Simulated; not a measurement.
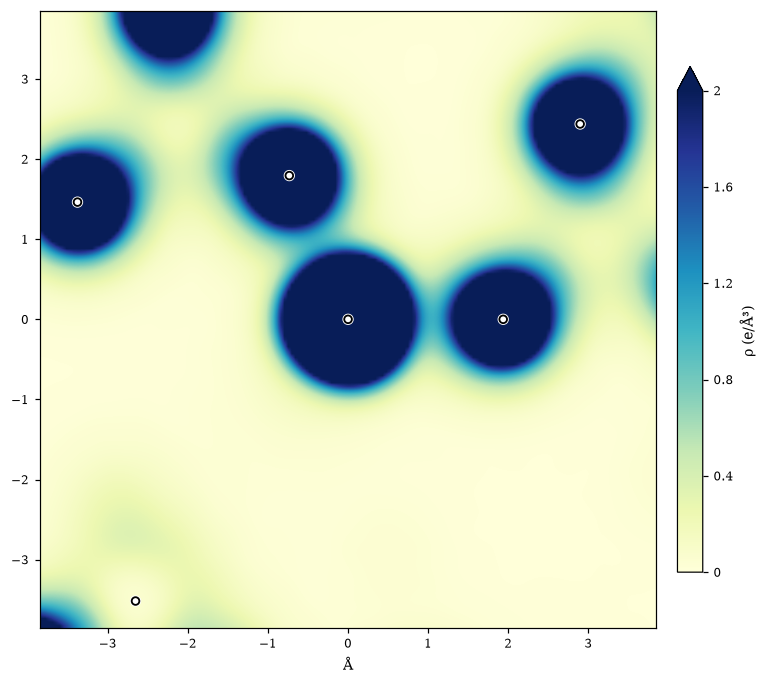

A point defect in SiO2, in a 48-site supercell (relaxed): valence pseudo-density, on a plane through the defect site (centre) and two of its neighbours; periodic copies of the defect may show near the edges. Circles mark nuclei.

Host space group Ima2; k mesh 1×2×1, Gaussian smearing of 0.05 eV; spin-polarised. The whole host distorts in the relaxation (its database cell isn't a minimum at this level), so more than the defect changes. Periodic copies of the defect are only 8.0 Å apart, so its states may overlap. The defect started at one place with small seeded moments; other sites and spin states weren't tried.

Theory: DFT PBE, scalar-relativistic, plane waves, PAW.

Which defect is it: interstitial H, an oxygen vacancy or Hf on a silicon site?

Hf on a silicon site: the site holds an atom whose density differs from that of its host twins. Counted by group, the number of valence electrons is unchanged (the map also holds any semicore shells that the PAW files keep).

Run times: 2.3 min (neutral defect) and 4.7 s (perfect supercell), on 4 threads of Arm Neoverse V2 (shared host).
